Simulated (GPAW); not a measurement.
# GeS (Pnma) in GPAW: further runs

One crystal, GeS, is run at these levels: vdW-DF-cx, LDA, optPBE-vdW, GLLB-SC; tasks: equation of state, band structure.

Everything below comes from runs of GPAW 26.7.0. Logs are shortened: lines on timing, memory, paths and dates and some standing lists are left out, and cuts for length are marked. The log counts tension as positive stress, the text compression.

### Step 1. The structure

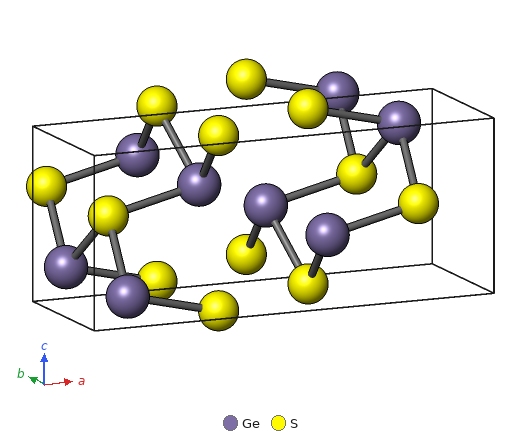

The structure, seen slightly off an axis (germanium purple, sulfur yellow).

### Step 2. Equation of state, vdW-DF-cx

File run.py:

```python
from ase.eos import EquationOfState
from ase.io import Trajectory, read
from ase.units import GPa
from gpaw import GPAW, PW

atoms = read('POSCAR')

traj = Trajectory('eos.traj', 'w')
volumes, energies = [], []
for x in [0.94, 0.96, 0.98, 1.0, 1.02, 1.04, 1.06]:
    a = atoms.copy()
    a.set_cell(atoms.cell * x**(1 / 3), scale_atoms=True)
    calc = GPAW(mode=PW(600),
                xc={'name': 'vdW-DF-cx', 'backend': 'libvdwxc'},
                kpts={'size': (2, 5, 4), 'gamma': True},
                occupations={'name': 'fermi-dirac', 'width': 0.05},
                nbands=37,
                convergence={'density': 1e-05, 'energy': 1e-05},
                maxiter=150,
                txt=f'eos-{x:.2f}.txt')
    a.calc = calc
    energies.append(a.get_potential_energy(force_consistent=True))
    volumes.append(a.get_volume())
    calc.write(f'eos-{x:.2f}.gpw')
    traj.write(a)
    print(f'{x:.2f} {volumes[-1]:10.4f} A^3 {energies[-1]:14.6f} eV', flush=True)

v0, e0, B = EquationOfState(volumes, energies, eos='birchmurnaghan').fit()
print(f'V0 = {v0:.4f} A^3, E0 = {e0:.6f} eV, B0 = {B / GPa:.2f} GPa')
```

File POSCAR:

```
GeS
1.0
   10.4810000000      0.0000000000      0.0000000000
    0.0000000000      3.6460000000      0.0000000000
    0.0000000000      0.0000000000      4.2990000000
Ge S
4 4
Direct
    0.8779000000      0.7500000000      0.8723000000
    0.6221000000      0.2500000000      0.3723000000
    0.3779000000      0.7500000000      0.6277000000
    0.1221000000      0.2500000000      0.1277000000
    0.1505000000      0.7500000000      0.4977000000
    0.3495000000      0.2500000000      0.9977000000
    0.6505000000      0.7500000000      0.0023000000
    0.8495000000      0.2500000000      0.5023000000
```

Potentials or basis: GPAW PAW data sets (gpaw-data 1.2.1), pw.

Command:

```
$ OMP_NUM_THREADS=1 python run.py
```

Log:

```text
__  _  _
 | _ |_)|_||  |
 |__||  | ||/\| - 26.7.0

Input parameters:
  mode=PW(ecut=600.0),
  convergence={'density': 1e-05, 'energy': 1e-05},
  kpts=MonkhorstPack(size=(2, 5, 4), gamma=True),
  maxiter=150,
  nbands=37,
  occupations=Occupations(name='fermi-dirac', width=0.05),
  xc=XC(name='vdW-DF-cx', backend='libvdwxc')

Diagonalizing LCAO Hamiltonian
Converting LCAO to pw mode
   .------------------------.
  /|                    Ge  |
 * |      S Ge              |
 | |  S                     |
 | |                   S    |
 | .-------------GeS--------.
 |/  Ge                    /
 *------------------------*

Atoms  # Å, Bohr magnetons
|   | symbol |        x |        y |        z |    initial magnetic moments |
|---|--------|----------|----------|----------|-----------------------------|
| 0 |     Ge | 9.013436 | 2.678678 | 3.673465 | ( 0.0000,  0.0000,  0.0000) |
| 1 |     Ge | 6.387127 | 0.892893 | 1.567845 | ( 0.0000,  0.0000,  0.0000) |
| 2 |     Ge | 3.879915 | 2.678678 | 2.643396 | ( 0.0000,  0.0000,  0.0000) |
| 3 |     Ge | 1.253606 | 0.892893 | 0.537775 | ( 0.0000,  0.0000,  0.0000) |
| 4 |      S | 1.545190 | 2.678678 | 2.095934 | ( 0.0000,  0.0000,  0.0000) |
| 5 |      S | 3.588331 | 0.892893 | 4.201555 | ( 0.0000,  0.0000,  0.0000) |
| 6 |      S | 6.678711 | 2.678678 | 0.009686 | ( 0.0000,  0.0000,  0.0000) |
| 7 |      S | 8.721852 | 0.892893 | 2.115306 | ( 0.0000,  0.0000,  0.0000) |

Unit cell  # Å
| periodic |         x |        y |        z |   lengths |    angles |
|----------|-----------|----------|----------|-----------|-----------|
|      yes | 10.267042 | 0.000000 | 0.000000 | 10.267042 | 90.000000 |
|      yes |  0.000000 | 3.571571 | 0.000000 |  3.571571 | 90.000000 |
|      yes |  0.000000 | 0.000000 | 4.211241 |  4.211241 | 90.000000 |

Number of symmetries: 2
Symmetry operations  # r_c * U_cc + t_c -> r_c
|   | kind |            matrix            |
|---|------|------------------------------|
| 0 |  E   |  1, 0, 0,  0, 1, 0,  0, 0, 1 |
| 1 |  i   | -1, 0, 0,  0,-1, 0,  0, 0,-1 |

BZ-sampling:
  Number of BZ points: 40
  Number of IBZ points: 22

  Monkhorst-Pack size: [2, 5, 4]
  Monkhorst-Pack shift: [0.25, 0.0, 0.125]

K-points  # in reciprocal-cell coordinates
|     |                                coordinates |     weight |
|-----|--------------------------------------------|------------|
|   0 | (  0.00000000,   0.00000000,   0.00000000) | 0.02500000 |
|   1 | (  0.00000000,   0.00000000,   0.25000000) | 0.05000000 |
|   2 | (  0.00000000,   0.00000000,   0.50000000) | 0.02500000 |
|   3 | (  0.00000000,   0.20000000,  -0.25000000) | 0.05000000 |
|   4 | (  0.00000000,   0.20000000,   0.00000000) | 0.05000000 |
|   5 | (  0.00000000,   0.20000000,   0.25000000) | 0.05000000 |
|   6 | (  0.00000000,   0.20000000,   0.50000000) | 0.05000000 |
|   7 | (  0.00000000,   0.40000000,  -0.25000000) | 0.05000000 |
|   8 | (  0.00000000,   0.40000000,   0.00000000) | 0.05000000 |
|   9 | (  0.00000000,   0.40000000,   0.25000000) | 0.05000000 |
| ... |                                            |            |
|  21 | (  0.50000000,   0.40000000,   0.50000000) | 0.05000000 |

Plane wave coefficients: 5178
Cutoff: 600.0 eV

Spin-components: 1 (collinear spins)
Bands:           37
Projectors:      40
Spin-degeneracy: 2
Datatype:        complex128

Parallelization:
  kpt:    1
  domain: 1
  band:   1

Density:
  Valence electrons: 40.0
  Components: 1
  Grid points: [60 21 24]
  Charge: 0.0  # |e|

Potential:
  Grid points: [60 21 24]

species:
  Ge:
    name:    Germanium
    Z:       32.0
    valence: 4
    core:    28
    charge:  0.0  # [|e|]
    compensation charges:
      type: gauss
      rc: 0.32  # [Å]
      lmax: 2
    cutoffs:
      filter: 1.77  # [Å]
      core: 3.42  # [Å]
    projectors
    | kind |    occ | energy [eV] | rcut [Å] |
    |------|--------|-------------|----------|
    |   4s |  2.000 |     -11.726 |    1.005 |
    |   4p |  2.000 |      -3.896 |    1.005 |
    |    s |        |      15.485 |    1.005 |
    |    p |        |      23.315 |    1.005 |
    |    d |        |       0.000 |    1.005 |

    Using partial waves for Ge as LCAO basis

  S:
    name:    Sulfur
    Z:       16.0
    valence: 6
    core:    10
    charge:  0.0  # [|e|]
    compensation charges:
      type: gauss
      rc: 0.24  # [Å]
      lmax: 2
    cutoffs:
      filter: 1.77  # [Å]
      core: 1.66  # [Å]
    projectors
    | kind |    occ | energy [eV] | rcut [Å] |
    |------|--------|-------------|----------|
    |   3s |  2.000 |     -17.254 |    0.974 |
    |   3p |  4.000 |      -7.008 |    0.979 |
    |    s |        |       9.957 |    0.974 |
    |    p |        |      20.203 |    0.979 |
    |    d |        |       0.000 |    0.900 |

    Using partial waves for S as LCAO basis

Reference energy: -271821.031000  # eV

eigensolver:
  PPCG
  Converge bands: occupied
  niter=2

density mixing:
  MSR1-Mixer
  Pratt-step length: 0.05
  Maximum mixing coefficient: 0.75
  Old densities: 10
  SVD Regularization: 0.005
  Good broyden scale: 1.0
  Trust region scale: 1.0
  Backstep threshold: 4.0
  History deletion threshold: 6.0
  Fourier metric: weight=20.0, sigma=0.015

occupation numbers:
  Fermi-Dirac:
    width: 0.0500  # eV

poisson solver:
  ecut: 4800.0  # eV

xc functional:
  name: vdW-DF-cx with libvdwxc
  Mode: serial
  Semilocal: GGA_X_LV_RPW86+LDA_C_PW with 2 nearest neighbor stencil
  Local blocksize: 120 x 42 x 48
  PAW datasets: PBE

convergence criteria:
- Maximum integral of absolute [dens]ity change: 1e-05 electrons / valence electron
- Maximum [total energy] change in last 3 cyles: 1e-05 eV / valence electron
- Maximum integral of absolute [eigenst]ate change: 4e-08 eV^2 / valence electron
maximum number of iterations: 150

SCF iterations
|iter     | |      energy | eigst |  dens |
|---------|-|-------------|-------|-------|
|iter:   1| |  100.068464 | +0.23 |       |
|iter:   2| |  100.010387 | -1.74 | -1.03 |
|iter:   3| |  100.389368 | -1.99 | -1.08 |
|iter:   4| |  100.433407 | -2.58 | -1.52 |
|iter:   5| |  100.428734 | -3.34 | -1.99 |
|iter:   6| |  100.439299 | -3.75 | -2.18 |
|iter:   7| |  100.440513 | -4.65 | -2.52 |
|iter:   8| |  100.440480 | -6.01 | -3.13 |
|iter:   9| |  100.440477c| -7.33 | -3.76 |
|iter:  10| |  100.440477c| -8.28c| -4.33 |
|iter:  11| |  100.440477c| -8.82c| -5.14c|

Converged in 11 steps
Energy contributions relative to reference atoms: (reference = -271821.031000)

Energy contributions:
  Kinetic:          68.268669
  Coulomb:         -63.732324
  Zero:              0.052419
  External:          0.000000
  Xc:               95.851717
  Entropy:          -0.000006
  Spinorbit:         0.000000
  ----------------------------
  Free energy:     100.440474
  Extrapolated:    100.440477

dipole moment: (0.001278, 0.000445, 0.000524)  # |e|*Ang

Fermi level: 7.051
Eigenvalues  # (at kpt = [0.000, 0.000, 0.000])
| band index |      eig [eV] | occ [0-2] |
|------------|---------------|-----------|
|          0 |        -8.649 |     2.000 |
|        ... |               |           |
|         12 |         2.685 |     2.000 |
|         13 |         3.094 |     2.000 |
|         14 |         4.076 |     2.000 |
|         15 |         4.219 |     2.000 |
|         16 |         4.679 |     2.000 |
|         17 |         5.567 |     2.000 |
[... 8 lines left out ...]
|         26 |        10.555 |     0.000 |
|         27 |        11.330 |     0.000 |
|        ... |               |           |
|         36 |        14.779 |     0.000 |

Gap: 0.943 eV
Transition (v -> c):
  (s=0, k=0, n=19, [0.00, 0.00, 0.00]) -> (s=0, k=0, n=20, [0.00, 0.00, 0.00])
No difference between direct/indirect transitions
# Writing to eos-0.94.gpw (mode='')
```

It took 6.5 min on 1 thread of INTEL XEON PLATINUM 8581C at 2.10GHz (Emerald Rapids), shared host; peak memory 0.74 GiB.

Results:

```yaml
Equilibrium_volume: 20.63 Å³/atom
Bulk_modulus_at_fixed_shape_and_positions: 66 GPa
Pressure_derivative_of_the_bulk_modulus: 4.0
```

Energy against volume, from the lowest point:
```tsv
volume (Å³/atom)	energy (meV/atom)
19.303	19.70
19.714	9.05
20.124	2.60
20.535	0.00
20.946	0.87
21.357	4.88
21.767	11.69
```

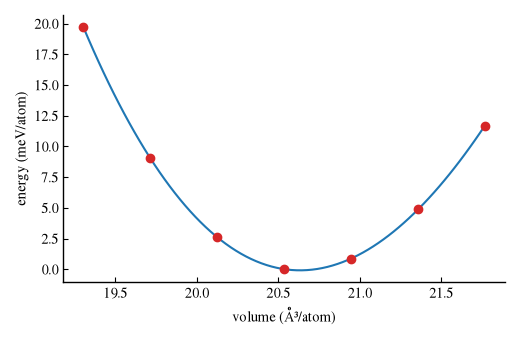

E(V) and its fit.

Caveat: the k mesh is coarse (spacing up to 0.37 Å⁻¹), so the values aren't converged; the cell was scaled at fixed shape and fractional positions, which overstates the stiffness of a crystal with free parameters, most of all of layers and chains; the PAW data sets were made with another functional, which shifts forces and pressure a little.

(Part 1 of 2 ends here.)
